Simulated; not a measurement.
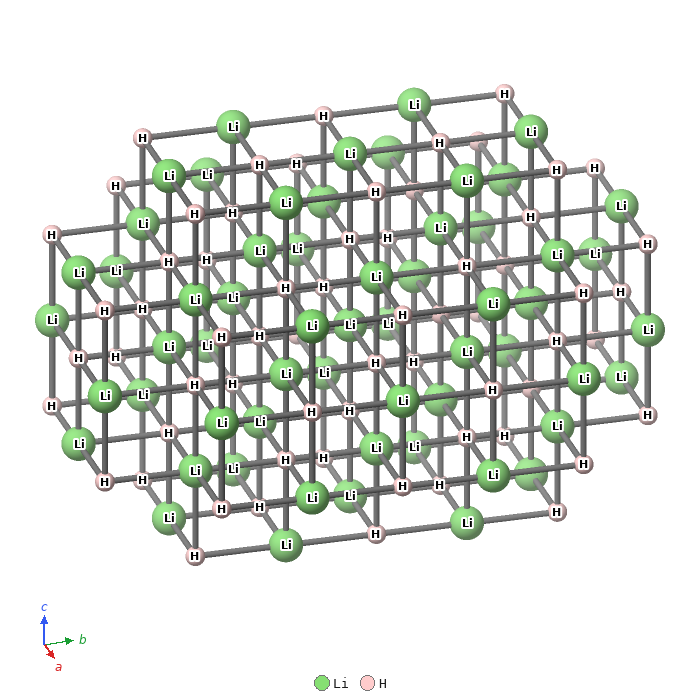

LiH (space group Fm-3m, No. 225). Coordinates: a calculation's input that goes back to an entry of the Crystallography Open Database (an earlier step may have relaxed or displaced it).

Bonds are taken as H–Li below 2.2 Å; no other contact counts. The graph is simplified in the usual way: terminal and isolated atoms are pruned, two-connected atoms become edges.

Q: What kind of net remains, and which atoms are its nodes?

A: A uninodal 6-connected, three-periodic net: Li and H are 6-connected nodes.

Q: Does the net have a name?

A: It is the pcu net, known from NaCl, ReO3 and the B-X framework of perovskite.

Q: Is the net interpenetrated?

A: It is a single net, without interpenetration.

Q: Give the first eight terms of the coordination sequence (nodes one, two, three … edges away).

A: Li and H: 6, 18, 38, 66, 102, 146, 198, 258.

Q: Give the point symbol of each node (shortest cycle at each angle).

A: Li and H: 4^12.6^3.

The simplified net, drawn on the atoms' positions. Nodes are coloured by element. Edges to nodes outside the piece are drawn as stubs.

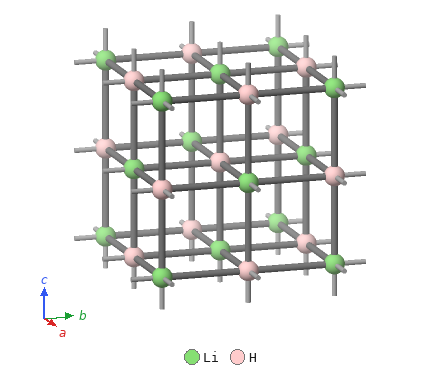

Run time: the PBE single point behind this (2 atoms in its input) needed 0.83 s (wall time) on 4 threads (processor not recorded). Command: `dft run input.yaml --threads 4 --pin off --max-ram 3686MiB --backend cpu --events-out ev --progress --plain --runs-dir out`. The program was a development build.
